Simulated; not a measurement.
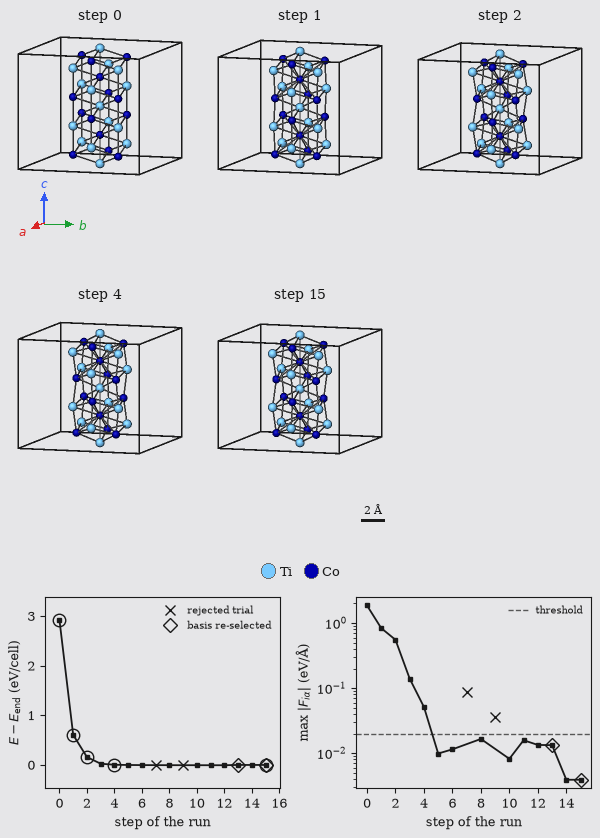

Frames of a relaxation of a wire of composition TiCo, marked on the history of the run. Style: ball-and-stick. Shown: the 2 repeat of the cell, with the vacuum cut short, slightly off an axis.

Case: wire along [1 1 1], 14 atoms a period.

These are results of an electronic-structure code, DFT PBE, scalar-relativistic, plane waves, PAW, not measurements.

Input file:
```yaml
crystal:
  lattice:
    - [13.9, 0.0, 0.0]
    - [0.0, 13.5, 0.0]
    - [0.0, 0.0, 5.171188875]
  atoms:
    - { symbol: Ti, position: [0.5, 0.5, 0.0] }
    - { symbol: Ti, position: [0.412312165, 0.3436200727, 0.3333333333] }
    - { symbol: Ti, position: [0.412312165, 0.6563799273, 0.3333333333] }
    - { symbol: Ti, position: [0.32462433, 0.5, 0.6666666667] }
    - { symbol: Ti, position: [0.67537567, 0.5, 0.3333333333] }
    - { symbol: Ti, position: [0.587687835, 0.3436200727, 0.6666666667] }
    - { symbol: Ti, position: [0.587687835, 0.6563799273, 0.6666666667] }
    - { symbol: Co, position: [0.32462433, 0.5, 0.1666666667], spin: 1.09 }
    - { symbol: Co, position: [0.587687835, 0.3436200727, 0.1666666667], spin: 1.09 }
    - { symbol: Co, position: [0.587687835, 0.6563799273, 0.1666666667], spin: 1.09 }
    - { symbol: Co, position: [0.5, 0.5, 0.5], spin: 1.09 }
    - { symbol: Co, position: [0.412312165, 0.3436200727, 0.8333333333], spin: 1.09 }
    - { symbol: Co, position: [0.412312165, 0.6563799273, 0.8333333333], spin: 1.09 }
    - { symbol: Co, position: [0.67537567, 0.5, 0.8333333333], spin: 1.09 }
basis:
  ecutwfc: 420
kpoints:
  mp_grid: { grid: [1, 1, 11] }
hamiltonian:
  xc: pbe
scf:
  occupations: { method: gaussian, width: 0.05 }
  lower_state_search: "off"
output:
  forces: true
  stress: true
  eigenvalues: true
  populations: true
  write_density: true
  write_potential: true
  elf: true
  volumetric_format: npy
magnetization:
  spin_polarized: true
relax:
  adjacent_minimum: "off"
  f_tol: 0.02
  max_steps: 45
  cell: { fix: [a, b, alpha, beta, gamma], stress_tol: 0.03 }
```

Command:
```bash
dft run input.yaml --threads 4 --pin off --max-ram 11264MiB --backend cpu --events-out ev --progress --plain --runs-dir out
```

**What happens along the run?**

The energy falls by 2.922 eV per cell of the calculation in 11 accepted moves (15 points after the start). Largest force component: 1.9 eV/Å at the start, 0.0039 eV/Å at the end. The line search rejected the trial steps at points 7, 9 of the run, counted from 0. The SCF was repeated twice at an unchanged geometry on a basis and grid sized afresh for the cell, which shifted the energy by 5.8 meV per cell of the calculation at most. The largest moves, 0.31 Å, are those of Co8, Co9, Co10, Co12, Co13 and Co14. Largest moves by element: Co 0.31 Å, Ti 0.05 Å. Along the periodic axis the drawn cell goes c 10.342 → 9.621 Å (−7.0 %). Near-neighbour distances that change, for instance: Co10–Co11 2.986 → 2.612 Å, Ti1–Co10 2.586 → 2.334 Å, Ti1–Co11 2.586 → 2.405 Å, Ti2–Co8 2.586 → 2.429 Å. Bond angles that change, for instance: Co9–Ti6–Co9 180.0° → 163.8°, Ti5–Co14–Ti5 180.0° → 163.9°, Ti6–Co14–Ti7 109.5° → 124.9°. The program noted that the starting moments weren't kept. The run took 25 min on 4 threads of Arm Neoverse V2 (shared host), peak memory 3.3 GiB. Energy changes below include the shifts from bases selected anew. From step 0 to 1: Co atoms move most (0.19 Å), energy −2.316 eV per cell of the calculation. From step 1 to 2: Co atoms move most (0.19 Å), energy −0.446 eV per cell of the calculation. From step 2 to 4: Co atoms move most (0.06 Å), energy −0.156 eV per cell of the calculation. From step 4 to 15: Ti atoms move most (0.03 Å), energy −3.7 meV per cell of the calculation.

| step | E − E(0), meV/atom | largest force component, eV/Å | note |
| --- | --- | --- | --- |
| 0 | 0.00 | 1.8656 |  |
| 1 | -165.46 | 0.8358 |  |
| 2 | -197.35 | 0.5538 |  |
| 3 | -206.93 | 0.1396 |  |
| 4 | -208.46 | 0.0513 |  |
| 5 | -208.78 | 0.0099 |  |
| 6 | -208.94 | 0.0115 |  |
| 7 | -208.71 | 0.0862 | rejected |
| 8 | -209.05 | 0.0165 |  |
| 9 | -209.07 | 0.0357 | rejected |
| 10 | -209.09 | 0.0082 |  |
| 11 | -209.12 | 0.0158 |  |
| 12 | -209.13 | 0.0134 |  |
| 13 | -208.71 | 0.0133 | same geometry, new basis |
| 14 | -208.72 | 0.0039 |  |
| 15 | -208.73 | 0.0039 | same geometry, new basis |

Limits of the set-up: the k-point mesh may be coarse for a cell with partly filled bands.
